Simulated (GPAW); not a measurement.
# SiO2 (P6_222) in GPAW: single point with LDA

Aim: the single point of SiO2 with LDA.

Everything below comes from runs of GPAW 26.7.0. Logs are shortened: lines on timing, memory, paths and dates and some standing lists are left out, and cuts for length are marked. The log counts tension as positive stress, the text compression.

### Step 1. Starting point

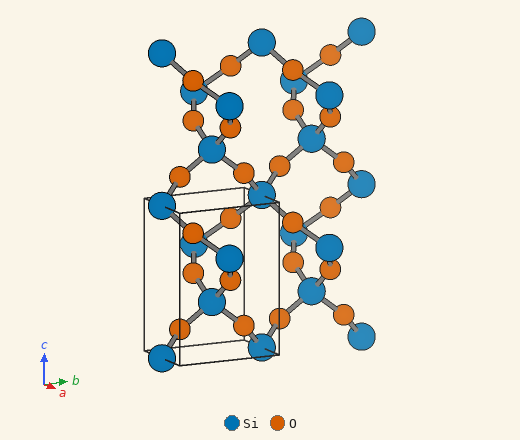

The structure, seen slightly off an axis (silicon blue, oxygen orange).

The cell comes from a database or a generator and needn't be the stable form of this composition.

### Step 2. Single point, LDA

File run.py:

```python
from ase.dft.bandgap import bandgap
from ase.io import read, write
from ase.units import GPa
from gpaw import GPAW, PW

atoms = read('POSCAR')

calc = GPAW(mode=PW(650),
            xc='LDA',
            kpts={'size': (4, 4, 3), 'gamma': True},
            occupations={'name': 'fermi-dirac', 'width': 0.05},
            nbands=43,
            maxiter=120,
            txt='gpaw.txt')
atoms.calc = calc
energy = atoms.get_potential_energy()
forces = atoms.get_forces()
stress = atoms.get_stress()
calc.write('gs.gpw')
write('result.traj', atoms)
print(f'Energy: {energy:.6f} eV')
print('Forces (eV/A):')
print(forces.round(4))
print('Stress (GPa):', (stress / GPa).round(3))
print('Fermi level:', round(calc.get_fermi_level(), 4), 'eV')
print(f'Gap: {bandgap(calc)[0]:.4f} eV, direct: {bandgap(calc, direct=True)[0]:.4f} eV')
```

File POSCAR:

```
SiO2
1.0
    5.0610887587      0.0000000000      0.0000000000
   -2.5305443793      4.3830314358      0.0000000000
    0.0000000000      0.0000000000      5.5405014100
Si O
3 6
Direct
    0.5000000000      0.0000000000      0.0000000000
    0.5000000000      0.5000000000      0.3333333333
    0.0000000000      0.5000000000      0.6666666667
    0.4172565700      0.2086282850      0.1666666667
    0.7913717150      0.2086282850      0.8333333333
    0.2086282850      0.4172565700      0.5000000000
    0.5827434300      0.7913717150      0.1666666667
    0.2086282850      0.7913717150      0.8333333333
    0.7913717150      0.5827434300      0.5000000000
```

Potentials or basis: the program's PAW data sets (release 1.2.1) made for this functional, pw.

Command:

```
$ OMP_NUM_THREADS=1 python run.py
```

gpaw.txt:

```text
__  _  _
 | _ |_)|_||  |
 |__||  | ||/\| - 26.7.0

Input parameters:
  mode=PW(ecut=650.0),
  kpts=MonkhorstPack(size=(4, 4, 3), gamma=True),
  maxiter=120,
  nbands=43,
  occupations=Occupations(name='fermi-dirac', width=0.05),
  xc=XC(name='LDA')

Diagonalizing LCAO Hamiltonian
Converting LCAO to pw mode

          O

         Si        O
           O      O
               Si
               O
               O

                Si

Atoms  # Å, Bohr magnetons
|   | symbol |         x |        y |        z |    initial magnetic moments |
|---|--------|-----------|----------|----------|-----------------------------|
| 0 |     Si |  2.530544 | 0.000000 | 0.000000 | ( 0.0000,  0.0000,  0.0000) |
| 1 |     Si |  1.265272 | 2.191516 | 1.846834 | ( 0.0000,  0.0000,  0.0000) |
| 2 |     Si | -1.265272 | 2.191516 | 3.693668 | ( 0.0000,  0.0000,  0.0000) |
| 3 |      O |  1.583829 | 0.914424 | 0.923417 | ( 0.0000,  0.0000,  0.0000) |
| 4 |      O |  3.477259 | 0.914424 | 4.617085 | ( 0.0000,  0.0000,  0.0000) |
| 5 |      O |  0.000000 | 1.828849 | 2.770251 | ( 0.0000,  0.0000,  0.0000) |
| 6 |      O |  0.946715 | 3.468607 | 0.923417 | ( 0.0000,  0.0000,  0.0000) |
| 7 |      O | -0.946715 | 3.468607 | 4.617085 | ( 0.0000,  0.0000,  0.0000) |
| 8 |      O |  2.530544 | 2.554183 | 2.770251 | ( 0.0000,  0.0000,  0.0000) |

Unit cell  # Å
| periodic |         x |        y |        z |  lengths |     angles |
|----------|-----------|----------|----------|----------|------------|
|      yes |  5.061089 | 0.000000 | 0.000000 | 5.061089 |  90.000000 |
|      yes | -2.530544 | 4.383031 | 0.000000 | 5.061089 |  90.000000 |
|      yes |  0.000000 | 0.000000 | 5.540501 | 5.540501 | 120.000000 |

Number of symmetries: 4
Symmetry operations  # r_c * U_cc + t_c -> r_c
|   | kind |            matrix            |
|---|------|------------------------------|
| 0 |  E   |  1, 0, 0,  0, 1, 0,  0, 0, 1 |
| 1 |  C2  |  1, 0, 0, -1,-1, 0,  0, 0,-1 |
| 2 |  C2  | -1, 0, 0,  1, 1, 0,  0, 0,-1 |
| 3 |  C2  | -1, 0, 0,  0,-1, 0,  0, 0, 1 |

BZ-sampling:
  Number of BZ points: 48
  Number of IBZ points: 14

  Monkhorst-Pack size: [4, 4, 3]
  Monkhorst-Pack shift: [0.125, 0.125, 0.0]

K-points  # in reciprocal-cell coordinates
|     |                                coordinates |     weight |
|-----|--------------------------------------------|------------|
|   0 | (  0.00000000,   0.00000000,   0.00000000) | 0.02083333 |
|   1 | (  0.00000000,   0.00000000,   0.33333333) | 0.04166667 |
|   2 | (  0.00000000,   0.25000000,   0.00000000) | 0.04166667 |
|   3 | (  0.00000000,   0.25000000,   0.33333333) | 0.08333333 |
|   4 | (  0.00000000,   0.50000000,   0.00000000) | 0.02083333 |
|   5 | (  0.00000000,   0.50000000,   0.33333333) | 0.04166667 |
|   6 | (  0.25000000,   0.00000000,   0.00000000) | 0.08333333 |
|   7 | (  0.25000000,   0.00000000,   0.33333333) | 0.16666667 |
|   8 | (  0.25000000,   0.50000000,   0.00000000) | 0.08333333 |
|   9 | (  0.25000000,   0.50000000,   0.33333333) | 0.16666667 |
| ... |                                            |            |
|  13 | (  0.50000000,   0.50000000,   0.33333333) | 0.08333333 |

Plane wave coefficients: 4667
Cutoff: 650.0 eV

Spin-components: 1 (collinear spins)
Bands:           43
Projectors:      45
Spin-degeneracy: 2
Datatype:        complex128

Parallelization:
  kpt:    1
  domain: 1
  band:   1

Density:
  Valence electrons: 48.0
  Components: 1
  Grid points: [30 30 35]
  Charge: 0.0  # |e|

Potential:
  Grid points: [30 30 35]

species:
  Si:
    name:    Silicon
    Z:       14.0
    valence: 4
    core:    10
    charge:  0.0  # [|e|]
    compensation charges:
      type: gauss
      rc: 0.33  # [Å]
      lmax: 2
    cutoffs:
      filter: 1.86  # [Å]
      core: 2.06  # [Å]
    projectors
    | kind |    occ | energy [eV] | rcut [Å] |
    |------|--------|-------------|----------|
    |   3s |  2.000 |     -10.878 |    1.058 |
    |   3p |  2.000 |      -4.162 |    1.058 |
    |    s |        |      16.334 |    1.058 |
    |    p |        |      23.049 |    1.058 |
    |    d |        |       0.000 |    1.058 |

    Using partial waves for Si as LCAO basis

  O:
    name:    Oxygen
    Z:       8.0
    valence: 6
    core:    2
    charge:  0.0  # [|e|]
    compensation charges:
      type: gauss
      rc: 0.21  # [Å]
      lmax: 2
    cutoffs:
      filter: 1.17  # [Å]
      core: 0.83  # [Å]
    projectors
    | kind |    occ | energy [eV] | rcut [Å] |
    |------|--------|-------------|----------|
    |   2s |  2.000 |     -23.752 |    0.688 |
    |   2p |  4.000 |      -9.195 |    0.598 |
    |    s |        |       3.459 |    0.688 |
    |    p |        |      18.016 |    0.598 |
    |    d |        |       0.000 |    0.619 |

    Using partial waves for O as LCAO basis

Reference energy: -35743.587959  # eV

eigensolver:
  PPCG
  Converge bands: occupied
  niter=2

density mixing:
  MSR1-Mixer
  Pratt-step length: 0.05
  Maximum mixing coefficient: 0.75
  Old densities: 10
  SVD Regularization: 0.005
  Good broyden scale: 1.0
  Trust region scale: 1.0
  Backstep threshold: 4.0
  History deletion threshold: 6.0
  Fourier metric: weight=20.0, sigma=0.015

occupation numbers:
  Fermi-Dirac:
    width: 0.0500  # eV

poisson solver:
  ecut: 5200.0  # eV

xc functional:
  name: None

convergence criteria:
- Maximum [total energy] change in last 3 cyles: 0.0005 eV / valence electron
- Maximum integral of absolute [dens]ity change: 0.0001 electrons / valence electron
- Maximum integral of absolute [eigenst]ate change: 4e-08 eV^2 / valence electron
maximum number of iterations: 120

SCF iterations
|iter     | |      energy | eigst |  dens |
|---------|-|-------------|-------|-------|
|iter:   1| |  -86.978657 | +0.54 |       |
|iter:   2| |  -85.081752 | -1.43 | -0.69 |
|iter:   3| |  -78.285984 | -0.75 | -0.74 |
|iter:   4| |  -78.301056 | -2.82 | -1.39 |
|iter:   5| |  -78.313988 | -3.53 | -1.71 |
|iter:   6| |  -78.314216c| -5.21 | -2.83 |
|iter:   7| |  -78.314235c| -5.95 | -3.34 |
|iter:   8| |  -78.314230c| -6.57 | -3.74 |
|iter:   9| |  -78.314230c| -8.07c| -4.33c|

Converged in 9 steps
Energy contributions relative to reference atoms: (reference = -35743.587959)

Energy contributions:
  Kinetic:          87.430847
  Coulomb:         -80.981771
  Zero:              0.929795
  External:          0.000000
  Xc:              -85.693101
  Entropy:          -0.000000
  Spinorbit:         0.000000
  ----------------------------
  Free energy:     -78.314230
  Extrapolated:    -78.314230

dipole moment: (-5.396230, -9.346549, -11.814784)  # |e|*Ang

Fermi level: 1.667
Eigenvalues  # (at kpt = [0.000, 0.000, 0.000])
| band index |      eig [eV] | occ [0-2] |
|------------|---------------|-----------|
|          0 |       -18.716 |     2.000 |
|        ... |               |           |
|         16 |        -1.289 |     2.000 |
|         17 |        -1.283 |     2.000 |
|         18 |        -1.283 |     2.000 |
|         19 |        -0.538 |     2.000 |
|         20 |        -0.538 |     2.000 |
|         21 |        -0.006 |     2.000 |
|         22 |        -0.006 |     2.000 |
|         23 |         0.279 |     2.000 |
|         24 |         5.961 |     0.000 |
|         25 |         9.175 |     0.000 |
|         26 |         9.175 |     0.000 |
|         27 |         9.426 |     0.000 |
|         28 |         9.426 |     0.000 |
|         29 |        10.327 |     0.000 |
|         30 |        11.328 |     0.000 |
|         31 |        12.362 |     0.000 |
|        ... |               |           |
|         42 |        15.964 |     0.000 |

Gap: 5.486 eV
Transition (v -> c):
  (s=0, k=4, n=23, [0.00, 0.50, 0.00]) -> (s=0, k=0, n=24, [0.00, 0.00, 0.00])
Direct/indirect transitions are different
Direct gap: 5.682 eV
Transition at: (s=0, k=0, n=23, [0.00, 0.00, 0.00])

Forces  # eV/Ang
|        x |        y |        z |
|----------|----------|----------|
| -0.00000 |  0.00000 |  0.00000 |  # Si   0
|  0.00000 |  0.00000 |  0.00002 |  # Si   1
|  0.00000 |  0.00000 | -0.00002 |  # Si   2
| -0.16028 | -0.09252 |  0.00022 |  # O    3
|  0.16028 | -0.09252 | -0.00022 |  # O    4
| -0.00000 | -0.18497 | -0.00000 |  # O    5
|  0.16028 |  0.09252 |  0.00022 |  # O    6
| -0.16028 |  0.09252 | -0.00022 |  # O    7
|  0.00000 |  0.18497 |  0.00000 |  # O    8

Stress tensor  # eV/Ang^3
|         x |         y |        z |
|-----------|-----------|----------|
|  0.001168 | -0.000000 | 0.000000 |
| -0.000000 |  0.001171 | 0.000000 |
|  0.000000 |  0.000000 | 0.001449 |

# Writing to gs.gpw (mode='')
```

Wall time 62 s (1 thread of Arm Neoverse V1, shared host); peak memory 0.24 GiB.

Results:

```yaml
Free_energy: -78.3142 eV
Pressure: -0.2 GPa
Largest_force: 0.185 eV/Å
Band_gap_on_the_k_mesh: 5.49 eV, indirect (least direct gap 5.68 eV)
```

Forces on the atoms (eV/Å):
```
Si   0.000  0.000  0.000
Si   0.000  0.000  0.000
Si   0.000  0.000  0.000
O   -0.160 -0.093  0.000
O    0.160 -0.093  0.000
O    0.000 -0.185  0.000
O    0.160  0.093  0.000
O   -0.160  0.093  0.000
O    0.000  0.185  0.000
```

Caveat: the k mesh is coarse; the cutoff is short for stress and forces, so pressures can be off by a GPa or more; an odd mesh through Γ misses points on the zone boundary, where band edges often lie.
